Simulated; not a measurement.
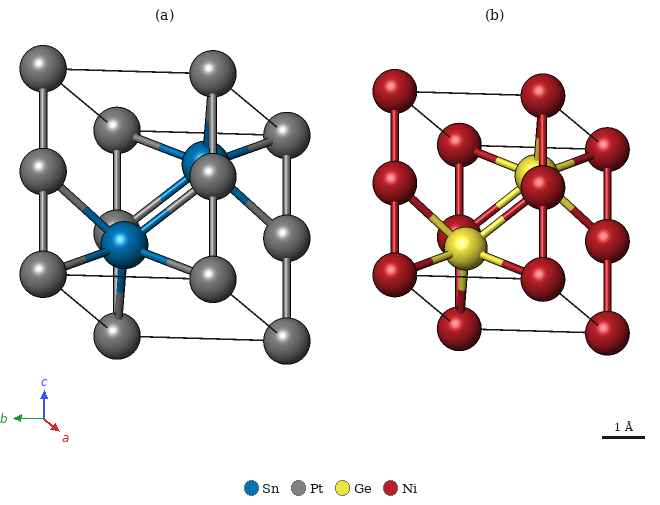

Left: a crystal of SnPt (set up in P6_3/mmc). Right: the same structure after one change, at the same scale. A ball-and-stick model of the cell of the calculation, seen from a free direction.

The calculation used DFT PBEsol, scalar-relativistic, plane waves, PAW. (plane-wave cutoff 420 eV; occupations gaussian; smearing width 0.1 eV; no spin polarisation) The k-mesh is chosen for each cell (12×12×8, 12×12×10).

Q: Which change leads from the left to the right?

A: Every platinum atom is replaced by nickel and every tin atom is replaced by germanium, which gives NiGe. Cell and atoms are relaxed again (to zero pressure within 0.1 GPa, forces under 0.01 eV/Å).

Q: How do the computed properties respond?

A: The volume per atom goes from 20.03 to 13.61 Å³. Cell: a = b 4.124 → 3.597 Å (−12.8 %), c 5.439 → 4.857 Å (−10.7 %). Volume −32.1 %. The space group stays P6_3/mmc (No. 194).

Time and hardware: of two of the runs behind this (PBEsol cell relaxation; inputs of 4 atoms), the shorter took 31 s of wall time and the longer 83 s, on one thread of Arm Neoverse V2 or virtual AMD Turin (Zen 5). The hosts were shared, and the program was a development build.
